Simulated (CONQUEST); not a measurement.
**Energy of Hf along an even scaling of the cell**

System: Hf (Fm-3m, 2 atoms in the cell).
Method: Kohn-Sham DFT of a periodic cell, PBEsol, PseudoDojo NC PBEsol, no spin polarisation (CONQUEST 1.3).

The 7 runs differ only in the geometry, by an even scaling of the cell at fixed fractional positions. The structure derives from an entry of the Crystallography Open Database.

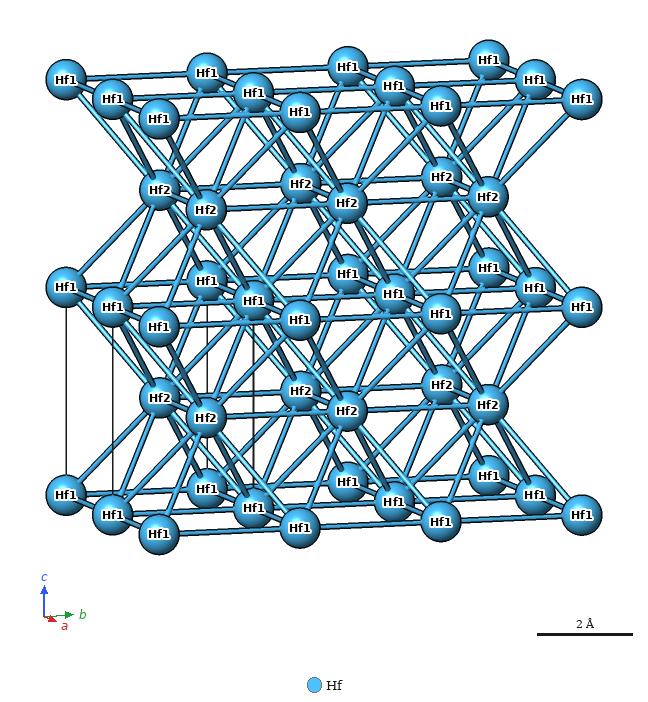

Figure 1. The structure of run 4 (ball-and-stick view of the cell of the calculation, repeated 2 × 3 × 2, seen slightly off an axis; atoms are numbered from 1 in the order of the input). An atom can appear more than once, as a periodic image.

## Input of run 4
```
IO.Title Hf
IO.Coordinates coords.dat
IO.FractionalAtomicCoords T
IO.Iprint 2
IO.Iprint_init 1
General.NumberOfSpecies 1
General.PseudopotentialType hamann
AtomMove.TypeOfRun static
AtomMove.FullStress T
Grid.PointsAlongX 32
Grid.PointsAlongY 32
Grid.PointsAlongZ 48
DM.SolutionMethod diagon
Diag.MPMesh T
Diag.GammaCentred T
Diag.MPMeshX 9
Diag.MPMeshY 9
Diag.MPMeshZ 6
Diag.kT 0.00183747
minE.SCTolerance 1e-6
SC.MaxIters 100
IO.AtomChargeOutput T
%block ChemicalSpeciesLabel
1 178.490 Hf
%endblock
```

Command:
```bash
OMP_NUM_THREADS=1 Conquest
```

Lattice vectors (Å) and fractional positions of run 4:
```
   3.139554    0.000000    0.000000
   0.000000    3.139554    0.000000
   0.000000    0.000000    4.440000
Hf  0.000000  0.000000  0.000000
Hf  0.500000  0.500000  0.500000
```

Run 2 has the same physical settings and fractional positions; its lattice vectors (Å) are:
```
   3.097122    0.000000    0.000000
   0.000000    3.097122    0.000000
   0.000000    0.000000    4.379993
```

## Results, with one run withheld

| run | volume per atom (Å³) | free energy per atom, from the lowest run given (meV) | pressure (GPa) |
| --- | --- | --- | --- |
| 1 | 20.569 | 27.33 | 7.27 |
| 2 | 21.007 | ? | ? |
| 3 | 21.444 | 2.05 | 1.93 |
| 4 | 21.882 | 0.00 | −0.27 |
| 5 | 22.320 | 3.56 | −2.44 |
| 6 | 22.757 | 12.67 | −4.23 |
| 7 | 23.195 | 27.03 | −6.22 |

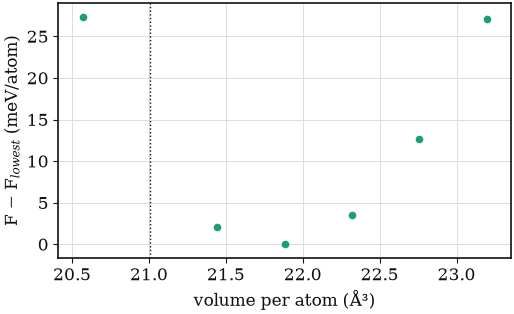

Figure 2. Free energy per atom of the runs given; the dotted line marks run 2.

What should run 2 give?

A cubic polynomial in V^(−2/3) (the Birch–Murnaghan form), fitted to the 6 runs given, misses them by at most 0.16 meV per atom. With x = V^(−2/3) − 0.12737 Å⁻², it reads F = 0.26915 − 1412.8 x + 1.0436e+06 x² − 1.2819e+06 x³ (meV per atom). At run 2 it gives 11.08 meV per atom, and the run itself gives 10.83. The slope of the fit gives a pressure −dF/dV of 4.56 GPa there, and the run prints 4.64 GPa. The two needn't agree exactly: the fit is approximate, and the printed stress carries an error of its own. The fit has its minimum at 21.824 Å³ per atom, where V d²F/dV² gives 111 GPa: the bulk modulus at this level, since symmetry fixes the shape and the positions.

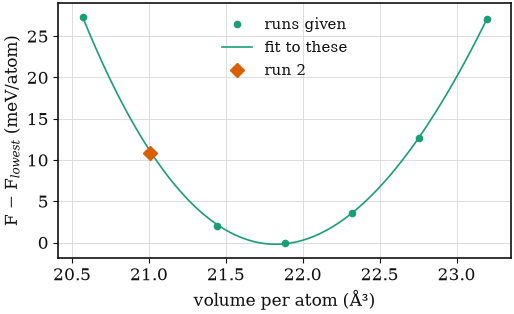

Figure 3. The fit and the withheld run.

## Some lines of the output (run 2)
```
[...]
          DFT Total Energy                 :      -112.731481304724923 Ha
          Free Energy (E-TS)               :      -112.737829388353660 Ha
          DFT Total Energy                 :      -112.735877680148334 Ha
          Free Energy (E-TS)               :      -112.737217421999915 Ha
          DFT Total Energy                 :      -112.736154465201622 Ha
          Free Energy (E-TS)               :      -112.737211881721109 Ha
          DFT Total Energy                 :      -112.736155974810259 Ha
          Free Energy (E-TS)               :      -112.737211866745767 Ha
          DFT Total Energy                 :      -112.736155878195575 Ha
          Free Energy (E-TS)               :      -112.737211891824231 Ha
          DFT Total Energy                 :      -112.736155968557142 Ha
      | Free Energy as E-TS      =      -112.737211891824231 Ha
      |* DFT total energy        =      -112.736155968557142 Ha
    force: Average pressure:      4.64194764 GPa
```

Notes: Spin–orbit coupling is left out, which matters for Hf. With a small basis of atomic orbitals these values can differ much from converged plane-wave results.

Run times: 7 timed runs behind this (PBEsol equation of state) took 80 to 91 s of wall time each (median 87 s), on one thread of AMD EPYC 7R43 (Zen 3). The hosts were shared with other jobs, which can slow a run.
